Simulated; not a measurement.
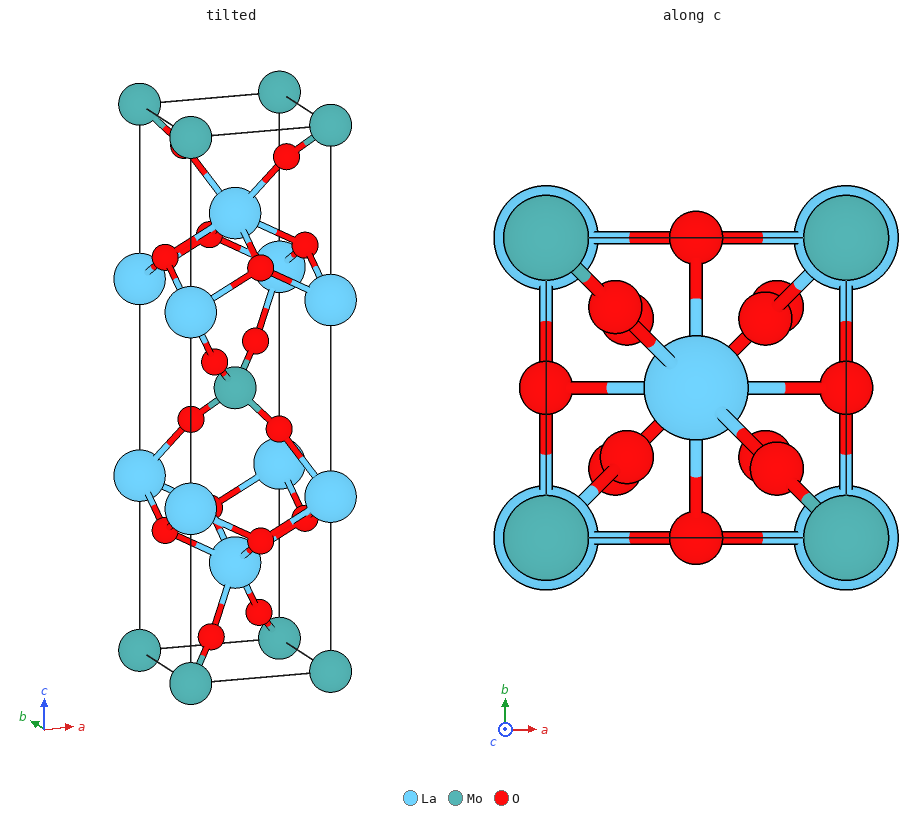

This ball-and-stick model is shown slightly off an axis and along the c axis. Atoms at the boundary of the conventional unit cell (the box) are drawn once for each face, edge or corner they touch.

Cell parameters: a = 4.310 Å, b = 4.310 Å, c = 16.274 Å, α = 90.00°, β = 90.00°, γ = 90.00°.

The composition is La2MoO6.

Question: Lattice type?

Answer: Body-centred tetragonal.

Question: Which of the 230 space groups is it?

Answer: I-42m (No. 121), with La on 4e, Mo on 2a, O on 8i and O on 4d.

Question: Give the coordination environment of La.

Answer: Six O in a distorted trigonal prismatic arrangement at about 2.4 Å.

Question: In how many dimensions do the bonds extend?

Answer: The bonds build a three-dimensional framework.

The initial geometry was a structure as deposited in the Crystallography Open Database. The geometry comes from a coarse first relaxation with the program, DFT PBE, scalar-relativistic, plane waves, PAW.

Time and hardware: the PBE cell relaxation behind this (9 atoms in its input) took 58 s of wall time on 8 threads of Arm Neoverse V1, with a peak memory of 0.8 GiB. The host was shared with other jobs. The program was a development build.
